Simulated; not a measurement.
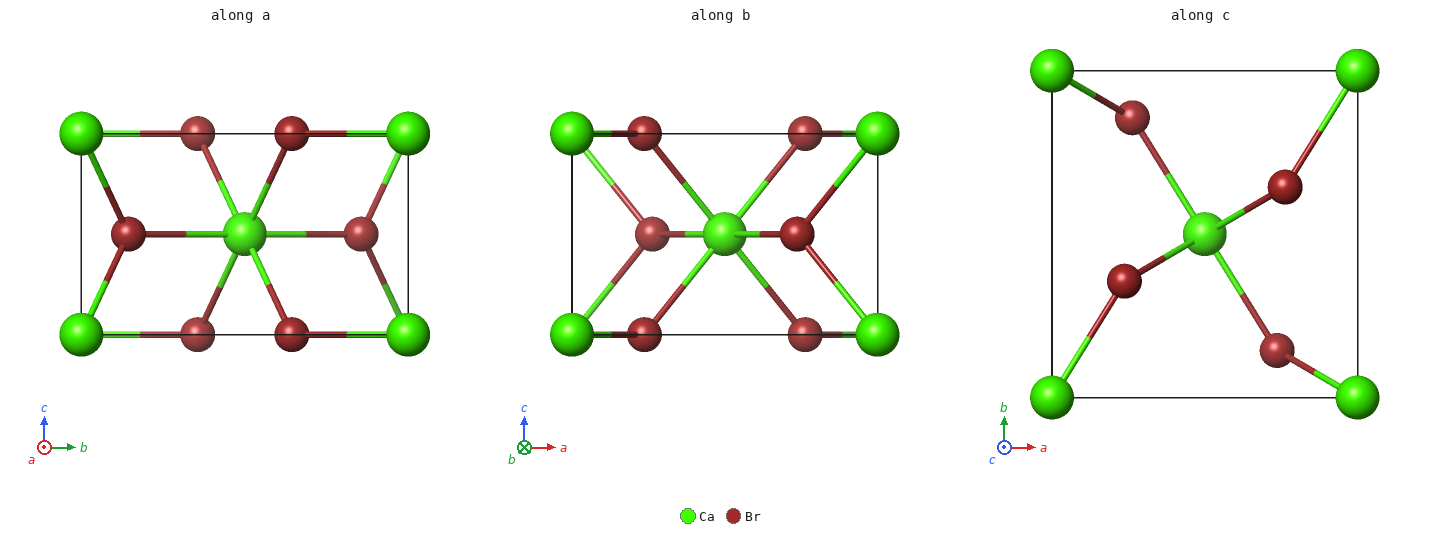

The image is a ball-and-stick drawing of a crystal, viewed along the a axis, along the b axis and along the c axis. One conventional unit cell is outlined, and atoms on its boundary appear in each equivalent place.

Lattice: a = 6.15 Å, b = 6.58 Å, c = 4.05 Å, α = 90.00°, β = 90.00°, γ = 90.00°.

The composition is CaBr2.

> Space group?

Pnnm (No. 58), with Ca on 2a and Br on 4g.

> Which atoms are bonded to Ca?

Six Br in an octahedral arrangement at about 2.8 Å.

> To which atoms is each Br bonded?

Three Ca at about 2.8 Å.

> What is the topology of the bonding, in broad terms?

The bonds build a three-dimensional framework.

Source of the structure: a structure based on an entry of the Crystallography Open Database. It was relaxed at fixed volume with DFT LDA, scalar-relativistic, plane waves, PAW.

The LDA fixed-volume relaxation behind this (6 atoms in its input) needed 51 s of wall time on one thread of Arm Neoverse V1, with a peak memory of 0.43 GiB. The host was shared with other jobs. The program was a development build.
